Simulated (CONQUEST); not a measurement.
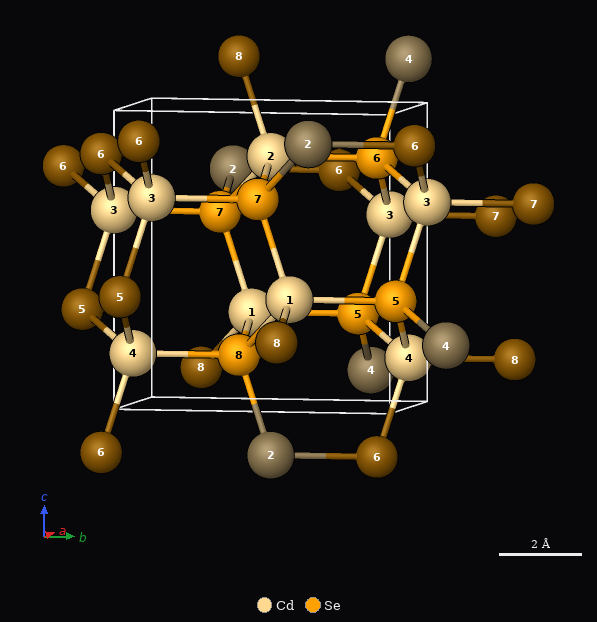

The input geometry (ball-and-stick view of the cell of the calculation, seen at an oblique angle; neighbours outside the cell are drawn fainter; atoms are numbered from 1 in the order of the input). Near neighbours in the crystal (not all of them lie inside the picture): Cd has 4 Se at 2.58 to 2.67 Å; Se has 4 Cd at 2.58 to 2.67 Å.

## Single-point calculation at one volume of an equation of state of CdSe

System: CdSe (P6₃mc, 8 atoms in the cell).
Method: Kohn-Sham DFT of a periodic cell, PBE, PseudoDojo NC PBE, no spin polarisation (CONQUEST 1.3).

The structure derives from an entry of the Crystallography Open Database. It belongs to a series of runs on one base structure; here: volume scaled by 0.96.

### The program's output
```
Simulation cell dimensions:     8.0160 a0 x    13.0866 a0 x    13.8841 a0

      Atomic coordinates (a0)
         Atom         X         Y         Z  Species
            1    0.0000    6.5433    4.6280        1
            2    4.0080    6.5433   11.5701        1
            3    0.0000    0.0000    9.2561        1
            4    4.0080    0.0000    2.3140        1
            5    0.0000   11.5816    4.6280        2
            6    4.0080   11.5816   11.5701        2
            7    0.0000    5.0383    9.2561        2
            8    4.0080    5.0383    2.3140        2

         Monkhorst-Pack mesh:   6 x   4 x   4 gamma-centred
        This calculation includes non-local pseudopotentials,
         with a maximum core radius of      6.68472097

    Job title: CdSe
    Job to be run: static calculation

    Ground state search:
      Support functions represented with PAO basis
      1:1 PAO to SF mapping
      Non-spin-polarised electrons
      Solving for the K matrix using diagonalisation
      Using Fermi-Dirac smearing

    Integration grid size:     48 x   72 x   72

    Integration grid spacing:  0.167 a0 x 0.182 a0 x 0.193 a0

    Number of species:  2
    --------------------------------------------------------
    |   #  mass (au)  Charge (e)  SF Rad (a0)  NSF  Label  |
    --------------------------------------------------------
    |   1    112.410      20.000        6.942   13  Cd     |
    |   2     78.960      16.000        6.749   14  Se     |
    --------------------------------------------------------
          SCF tolerance:                 0.00000100
          SCF iterations:               100

    The functional used will be GGA PBE96

           radial cut-off to be used is taken to be max PAO cut-off radius for this species:    6.684721

           greatest ang. mom. for making density from PAOs:  2

           radial cut-off to be used is taken to be max PAO cut-off radius for this species:    6.366323

           greatest ang. mom. for making density from PAOs:  2
    Minimum blocs/proc is     3888. Maximum blocs/proc is     3888
    set_atom_dens: In set_atomic_density, electrons :     144.000000000000
 matrix_size & matrix_size_padH =          108         108

    Screened ion int: energy:    -950.362296363882 Ha

    new_SC_potl: Starting.  Tolerance:  0.10000E-05

    PulayMixSC: Starting Pulay mixing, A_up =  0.500 A_dn =  0.500
    PulayMixSC: Spin non-polarised calculation.
          Harris-Foulkes Energy            :     -1186.376180558868327 Ha
          (TS=0 as O(N) or entropic contribution is negligible)
          DFT Total Energy                 :     -1186.272050450627603 Ha
          Total number of electrons        :       144.000000000001592
    PulayMixSC: Pulay iteration     1 residual:              0.87299E-03
          Harris-Foulkes Energy            :     -1186.321404566610681 Ha
          (TS=0 as O(N) or entropic contribution is negligible)
          DFT Total Energy                 :     -1186.319117879289479 Ha
          Total number of electrons        :       144.000043858689025
    PulayMixSC: Pulay iteration     2 residual:              0.26685E-03
          Harris-Foulkes Energy            :     -1186.319723055176837 Ha
          (TS=0 as O(N) or entropic contribution is negligible)
          DFT Total Energy                 :     -1186.319465109806515 Ha
          Total number of electrons        :       144.000069932793281
    PulayMixSC: Pulay iteration     3 residual:              0.11417E-03
          Harris-Foulkes Energy            :     -1186.319509344776407 Ha
          (TS=0 as O(N) or entropic contribution is negligible)
          DFT Total Energy                 :     -1186.319502462321680 Ha
          Total number of electrons        :       144.000089209937528
    PulayMixSC: Pulay iteration     4 residual:              0.13553E-04
          Harris-Foulkes Energy            :     -1186.319504146634017 Ha
          (TS=0 as O(N) or entropic contribution is negligible)
          DFT Total Energy                 :     -1186.319504114835354 Ha
          Total number of electrons        :       144.000090274558431
    PulayMixSC: Pulay iteration     5 residual:              0.14497E-05
          Harris-Foulkes Energy            :     -1186.319504118460600 Ha
          (TS=0 as O(N) or entropic contribution is negligible)
          DFT Total Energy                 :     -1186.319504117517681 Ha
          Total number of electrons        :       144.000090359330954
    PulayMixSC: Pulay iteration     6 residual:              0.11789E-06
    PulayMixSC: Reached SCF tolerance of  0.11789E-06 after      6 iterations
      | Number of electrons      =       144.000090
      |* band energy as 2Tr[K.H] =      -198.336424215162680 Ha
      |  screened ion-ion energy =      -950.362296363882251 Ha
      |  Ha correction           =         3.753271048640106 Ha
      |  XC correction           =       -41.374065909130458 Ha
      |* Harris-Foulkes energy   =     -1186.319504118460600 Ha
      |* DFT total energy        =     -1186.319504117517681 Ha
      |  estimated accuracy      =        -0.000000000942919 Ha

    force: Forces on atoms (Ha/a0)
    force:  Atom   X              Y              Z
    force:     1  -0.0000000000   0.0085393895  -0.0000409470
    force:     2   0.0000000000   0.0085393895  -0.0000409470
    force:     3   0.0000000000   0.0085393895   0.0000409470
    force:     4   0.0000000000   0.0085393895   0.0000409470
    force:     5  -0.0000000000  -0.0091097892  -0.0000156186
    force:     6  -0.0000000000  -0.0091097892  -0.0000156186
    force:     7  -0.0000000000  -0.0091097892   0.0000156186
    force:     8  -0.0000000000  -0.0091097892   0.0000156186

    force: Maximum force :        0.00910979(Ha/a0) on atom         7 in y direction
    force: Force Residual:        0.00882925 Ha/a0
    force: Total stress:         -9.26004569     0.00000000     0.00000000 GPa
                            -0.00000000    -5.64804533    -0.00000000
                             0.00000000    -0.00000000    -9.25392011
    force: Average pressure:      8.05400371 GPa

    force: Finished force
    get_E_and_F: Change in energy during last step of electronic optimisation:  0.28173E-07

    BIBLIOGRAPHY: Please consider citing the following references in the conquest.bib file

    CONQUEST:         Bowler2002pt, Miyazaki2004, Nakata2020
    Basis:            Bowler2019
    DM:               Bowler:2006xr
    Pseudopotentials: Hamann2013, Bowler2019
    XC functional:    Perdew1996
```

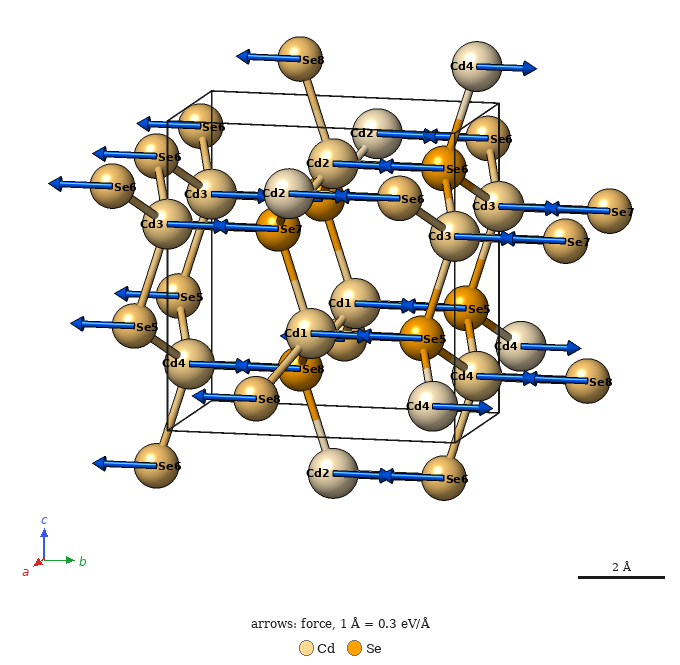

Forces on the atoms as blue arrows (ball-and-stick view of the cell of the calculation, seen slightly off an axis; neighbours outside the cell are drawn fainter; atoms are numbered from 1 in the order of the input). The largest act on all 4 Se atoms (0.47 eV/Å); all 4 Cd atoms (0.44 eV/Å). The geometry is not a stationary point of this energy.

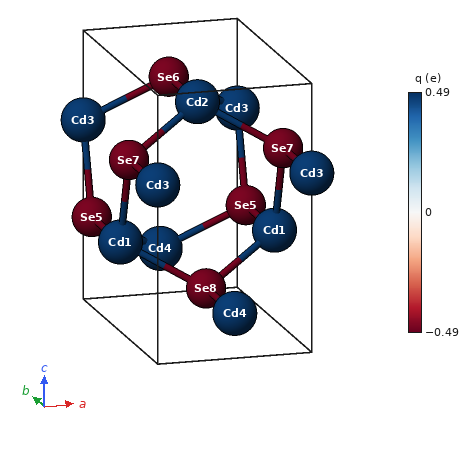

Mulliken charges, as the colour of each atom (ball-and-stick view of the cell of the calculation, seen slightly off an axis; atoms are numbered from 1 in the order of the input). By element: Cd +0.47 and Se −0.47 e.

The run was set up as follows.

### Input file
```
IO.Title CdSe
IO.Coordinates coords.dat
IO.FractionalAtomicCoords T
IO.Iprint 2
IO.Iprint_init 1
General.NumberOfSpecies 2
General.PseudopotentialType hamann
AtomMove.TypeOfRun static
AtomMove.FullStress T
Grid.PointsAlongX 48
Grid.PointsAlongY 72
Grid.PointsAlongZ 72
DM.SolutionMethod diagon
Diag.MPMesh T
Diag.GammaCentred T
Diag.MPMeshX 6
Diag.MPMeshY 4
Diag.MPMeshZ 4
Diag.kT 0.00183747
minE.SCTolerance 1e-6
SC.MaxIters 100
IO.AtomChargeOutput T
%block ChemicalSpeciesLabel
1 112.410 Cd
2 78.960 Se
%endblock
```

Launch command:
```bash
Conquest
```

### Key numbers

```tsv
quantity	value
outcome	converged
space group (tolerance 0.01 Å)	P6₃mc (186)
electrons treated	144
free energy	−32281.3982 eV
Fermi energy	−4.303 eV
gap on the k-point mesh	1.21 eV
pressure	8.05 GPa
largest force (length of the vector)	0.468 eV/Å
hardware	1 thread of AMD EPYC (Zen 5), 16 GiB of memory available, shared host
wall time	29 s
peak memory	0.98 GiB
```

Points of doubt noted for this run: small atomic basis. The cell is under a pressure of 8.1 GPa at this level, so it is not at its volume of zero pressure.
